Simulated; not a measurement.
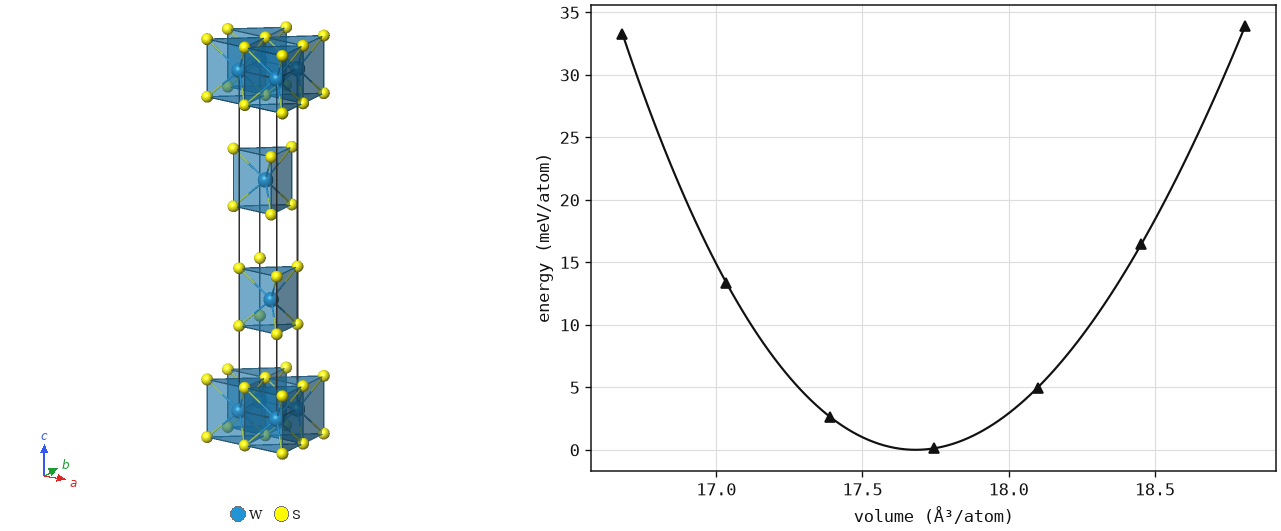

Method: all-electron LAPW DFT, no spin polarisation; energies at scaled volumes of the given cell, shape and fractions fixed, counted from the fit's minimum, third-order Birch-Murnaghan fit. Level: PBEsol.

| setting | value |
| --- | --- |
| k mesh | 10×10×10 |
| occupations | Fermi–Dirac |
| smearing width | 0.05 eV |
| potentials | all electron LAPW, scalar relativistic |
| program settings | basis error eV/atom 0.001 |

The given structure:
```
W S
1.0
     1.57900    0.91164    6.16333
    -1.57900    0.91164    6.16333
     0.00000   -1.82327    6.16333
W S
1 2
Cartesian
  0.0000 0.0000 0.0000
  0.0000 0.0000 10.7427
  0.0000 0.0000 13.8730
```

Energy against volume for WS₂, space group R3m (No. 160). The conventional cell is drawn beside the plot.

A third-order Birch–Murnaghan fit gives V0 = 17.68 Å³/atom, B0 = 169 GPa and B′ = 4.4. The energy is 33.27 meV/atom at volume 16.68 Å³/atom and 33.92 meV/atom at 18.81 Å³/atom; the lowest computed point is at volume 17.74 Å³/atom (0.11 meV/atom), in a single well.

Note: shape and atomic fractions are frozen while scaling, which makes layered, chain and framework solids too stiff.

Timing: a run of the PBEsol equation of state behind this (3 atoms in its input) took 8.4 min of wall time on 2 threads of AMD EPYC 7R43 (Zen 3). The host was shared, so the time is rough. The program was a development build.
